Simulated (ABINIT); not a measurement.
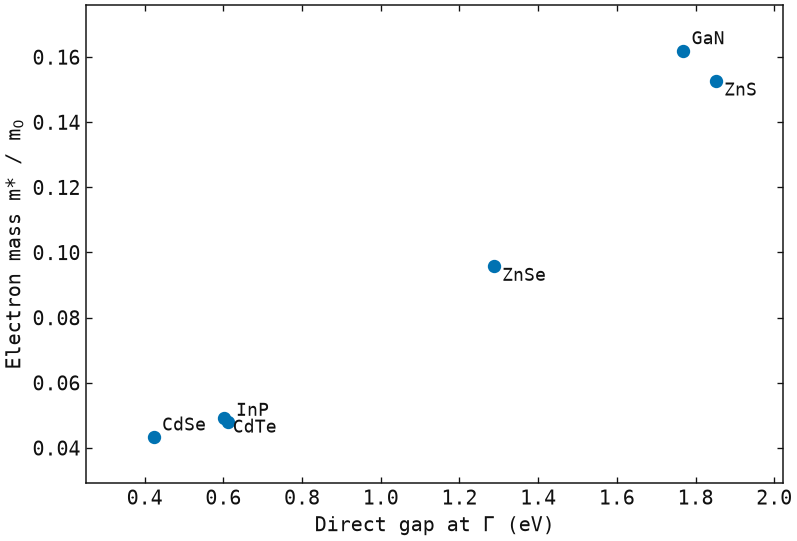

Electron mass at the conduction-band bottom at Γ (harmonic mean of the principal masses, from density-functional perturbation theory in ABINIT) against the direct gap on the same cell, functional and potentials, for zincblende compounds. No spin polarisation, no spin-orbit coupling; potentials: PseudoDojo NC SR LDA v0.4.1 standard, PseudoDojo NC SR PBE v0.4.1 standard, PseudoDojo NC SR PBEsol v0.4 stringent and PseudoDojo NC SR PBEsol v0.4.1 standard.

How does the electron mass follow the gap?

The two-band k·p rule m0/m* = 1 + Ep/Eg turns each pair into an energy Ep: CdSe 9.3, CdTe 11.6, InP 12.2, ZnSe 12.1, GaN 9.2 and ZnS 10.3 eV, with a median of 10.9 eV. Ep varies from compound to compound, so the gap fixes the mass only roughly.

```
compound  functional  a (Å)  gap at Γ (eV)  m*/m0
    CdSe      PBEsol  6.141          0.423  0.043
    CdTe         LDA  6.414          0.603  0.049
     InP      PBEsol  5.861          0.611  0.048
    ZnSe         PBE  5.668          1.287  0.096
     GaN         LDA  4.507          1.769  0.162
     ZnS         LDA  5.404          1.851  0.153
```

This Ep is only what the two-band rule gives at this level of theory; tabulated Kane energies are larger. An understated gap makes such a mass too light. Spin-orbit coupling is left out, which matters for Te, In and Se. The usual form of CdSe is wurtzite, though both occur. CdTe: the cell was built by a generator and isn't the measured one. ZnSe: the cell was built from a pattern and not relaxed, so its bond lengths can be off. The usual form of GaN is wurtzite.

Run times: 12 timed runs behind this (inputs of 2 atoms) took 16 s to 6.7 min of wall time each (median 47 s), on 1 to 4 threads or MPI ranks of various AMD EPYC, Arm Neoverse and Intel Xeon processors. Of these: LDA single point (3 runs), 16 s to 1.9 min each on one thread; PBEsol single point (2 runs), 30 to 39 s each on 1 to 4 threads or MPI ranks; PBE single point, 2.3 min on one thread. The times give a sense of scale, and aren't a controlled comparison. The hosts were shared, so the times are rough.
